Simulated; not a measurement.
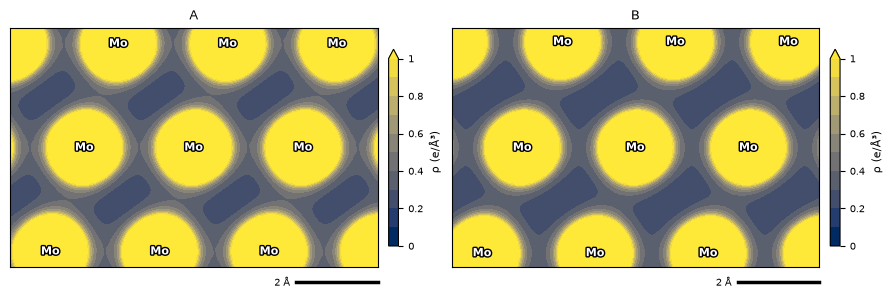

Mo. The valence electron density of two cells that differ in size and shape, on the (101̄) plane of each (indices in the axes of the calculation cell), at one length scale and on one colour scale; one has 15.0 and the other 16.6 Å³ an atom.

Space group I4/mmm; computed without spin polarisation.

Theory: DFT PBE, scalar-relativistic, plane waves, PAW.

Core electrons are frozen (PAW), and the valence fields are smoothed inside the atomic spheres.

The larger cell:

```
Mo
1.0
    -1.58022    1.58022    1.65923
     1.58022   -1.58022    1.65923
     1.58022    1.58022   -1.65923
Mo
1
Direct
  0.00000 0.00000 0.00000
```

The smaller cell: a = 2.692 Å, b = 2.692 Å, c = 2.692 Å, α = 108.12°, β = 108.12°, γ = 112.22°.

### Which is the denser cell? Describe the effect of the change.

Panel A is the smaller cell, by 10 % in volume. From the larger cell to the smaller, the shortest Mo–Mo contact goes from 2.78 to 2.69 Å, and the density at its midpoint from 0.34 to 0.4 e/Å³; the pressure goes from −11 to 15 GPa.

Timing: of two timed runs behind this (PBE single point), the shorter took 8.5 s of wall time and the longer 8.9 s, on 2 threads of Arm Neoverse V1. Launch command: `dft run input.yaml --threads 2 --pin off --max-ram 5120MiB --backend cpu --events-out ev --progress --plain --runs-dir out`. The hosts were shared with other jobs. The program was a development build.
